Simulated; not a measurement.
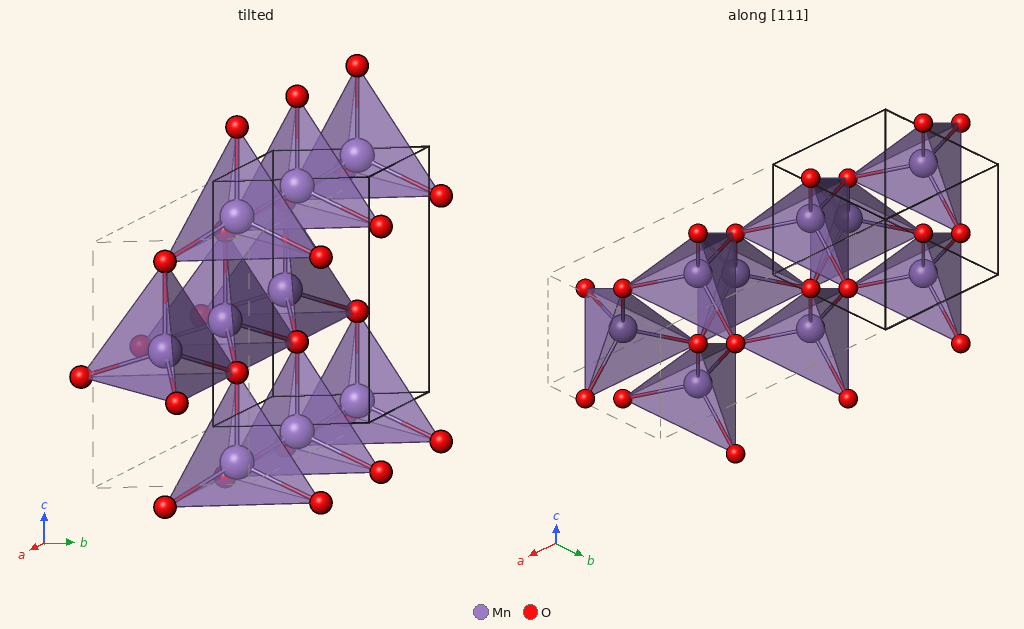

This polyhedral model is shown slightly off an axis and along [111]. The structure is repeated 3×1×1 times; solid lines mark one conventional unit cell. Some neighbours outside the box are added.

What can be read from this drawing?

Formula: MnO. Space group: P6_3mc (No. 186). Lattice: primitive hexagonal. The structure type is wurtzite. One cell contains 2 Mn, 2 O, 4 atoms in all. The polyhedra are MnO4 tetrahedra; they share corners. Each Mn is bonded to four O in a tetrahedral arrangement. The O atoms are each bonded to four Mn in a tetrahedral arrangement. The bonds build a three-dimensional framework.

The model was built from a structure as deposited in the Crystallography Open Database. The cell was then strained or its atoms displaced on purpose. It was run through an electronic-structure code as a DFT input.

At this level of theory the cell isn't at rest (compressed, at 9 GPa and force components up to 0.7 eV/Å), so its distances can differ from those at equilibrium, the more so the softer the solid.

Run time: the run behind this (4 atoms in its input) took 6.1 min of wall time on one thread of Intel Xeon Platinum 8488C (Sapphire Rapids), with a peak memory of 1.3 GiB. The host was shared, and the program was a development build.
